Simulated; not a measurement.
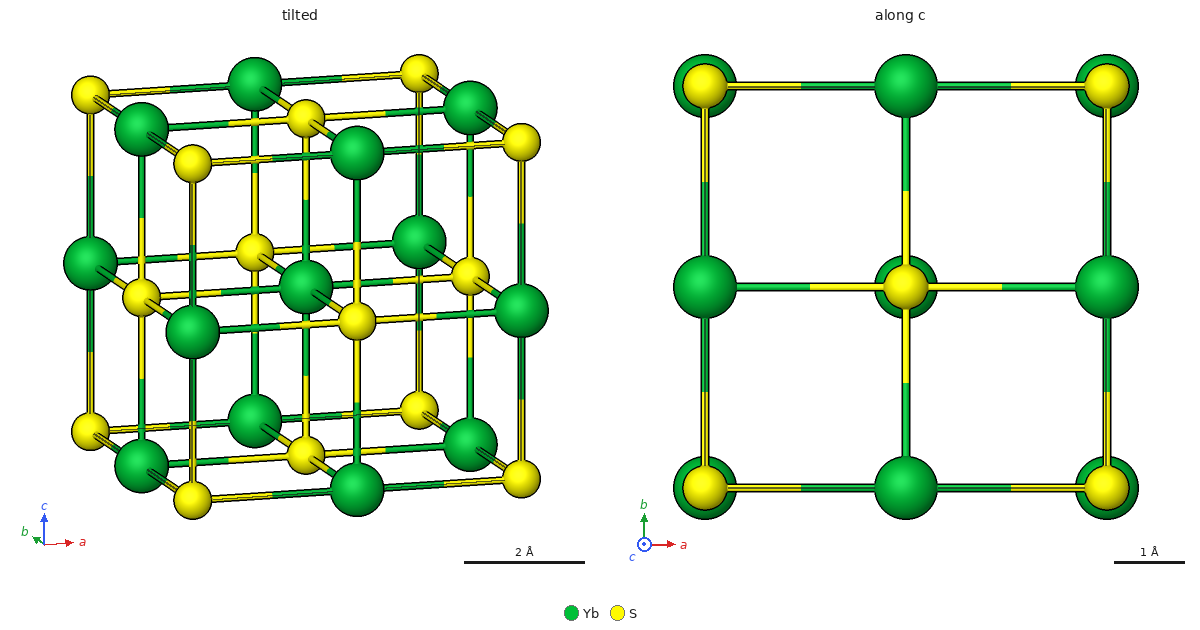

This ball-and-stick model is shown slightly off an axis and along the c axis. Atoms at the boundary of the conventional unit cell (the box) are drawn once for each face, edge or corner they touch.

Work out the formula from the picture.

Answer. YbS. The cell holds 4 Yb, 4 S, counting shared atoms by their share.

Give the crystal system and centring.

Answer. Face-centred cubic.

What is the Hermann-Mauguin symbol of the space group?

Answer. Fm-3m (No. 225), with Yb on 4b and S on 4a.

Structure type?

Answer. Rock salt (NaCl type).

Describe the environment of the Yb atoms.

Answer. Six S in an octahedral arrangement at about 2.9 Å.

What is the topology of the bonding, in broad terms?

Answer. The bonds build a three-dimensional framework.

The structure was taken from a structure listed in the Materials Project. The cell was then strained or its atoms displaced on purpose. The program was used for an electronic-structure calculation on it.

At this level of theory the cell isn't at rest (stretched, at -6 GPa), so its distances can differ from those at equilibrium, the more so the softer the solid.

The run behind this (2 atoms in its input) needed 5.8 s (wall time) on one thread (processor not recorded). Command: `dft run input.yaml --threads 1 --pin off --max-ram 3072MiB --backend cpu --events-out ev --progress --plain --runs-dir out`. The program was a development build.
